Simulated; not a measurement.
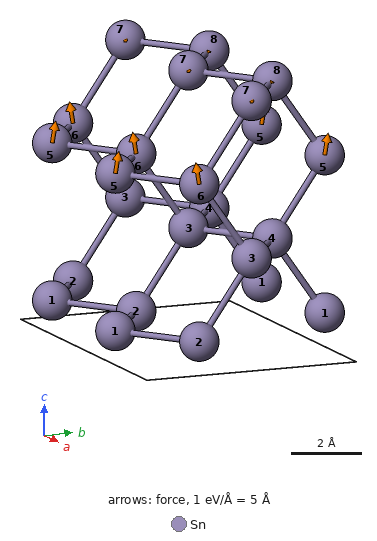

Starting geometry of a slab of composition Sn (cut from the Fd-3m phase) with the computed forces as orange arrows. Style: ball-and-stick. Shown: the 2 × 1 repeat of the cell, outlined in the plane, without the vacuum, slightly off an axis.

Case: clean slab, lower half held. The slab is the (1 1 0) face of Sn. 4 atoms are held fixed.

These are results of an electronic-structure code, DFT PBEsol, scalar-relativistic, plane waves, PAW, not measurements.

The input:
```yaml
crystal:
  lattice:
    - [4.6255804189, 0.0, 0.0]
    - [0.0, 6.5415585623, 0.0]
    - [0.0, 0.0, 23.9383706284]
  atoms:
    - { symbol: Sn, position: [0.5, 0.0, 0.3550784693] }
    - { symbol: Sn, position: [0.0, 0.25, 0.3550784693] }
    - { symbol: Sn, position: [0.0, 0.5, 0.4516928231] }
    - { symbol: Sn, position: [0.5, 0.75, 0.4516928231] }
    - { symbol: Sn, position: [0.5, 0.0, 0.5483071769] }
    - { symbol: Sn, position: [0.0, 0.25, 0.5483071769] }
    - { symbol: Sn, position: [0.0, 0.5, 0.6449215307] }
    - { symbol: Sn, position: [0.5, 0.75, 0.6449215307] }
basis:
  ecutwfc: 420
kpoints:
  mp_grid: { grid: [6, 5, 1] }
hamiltonian:
  xc: pbesol
scf:
  occupations: { method: gaussian, width: 0.1 }
output:
  forces: true
  eigenvalues: true
relax:
  adjacent_minimum: "off"
  f_tol: 0.03
  max_steps: 70
  constraints: [{ sites: [0, 1, 2, 3] }]
efield:
  axis: 3
  dipole_correction: true
  ramp_width: 0.04
```

Command:
```bash
dft run input.yaml --threads 2 --pin off --max-ram 5120MiB --backend cpu --events-out ev --progress --plain --runs-dir out
```

> Is this structure relaxed? If not, where do the atoms go?

It isn't relaxed: the largest force vector, on Sn atoms, is 0.13 eV/Å. The final displacements follow the starting forces only in part (cosine between the two patterns 0.65). The largest moves, 0.045 Å, are those of Sn5 and Sn6. Sn6 goes along the normal (+c). The lattice vectors keep their values. Some distances before and after: Sn3–Sn6 2.833 → 2.866 Å, Sn5–Sn6 2.833 → 2.839 Å. Over 2 geometry steps the energy falls by 5.2 meV per cell of the calculation. Largest force component left free by the constraints: 0.13 eV/Å at the start, 0.0022 eV/Å at the end.

Timing: a run of the PBEsol relaxation behind this (8 atoms in its input) took 68 s of wall time on 2 threads of Arm Neoverse V2, with a peak memory of 1.1 GiB. The host was shared, so the time is rough. The program was a development build.
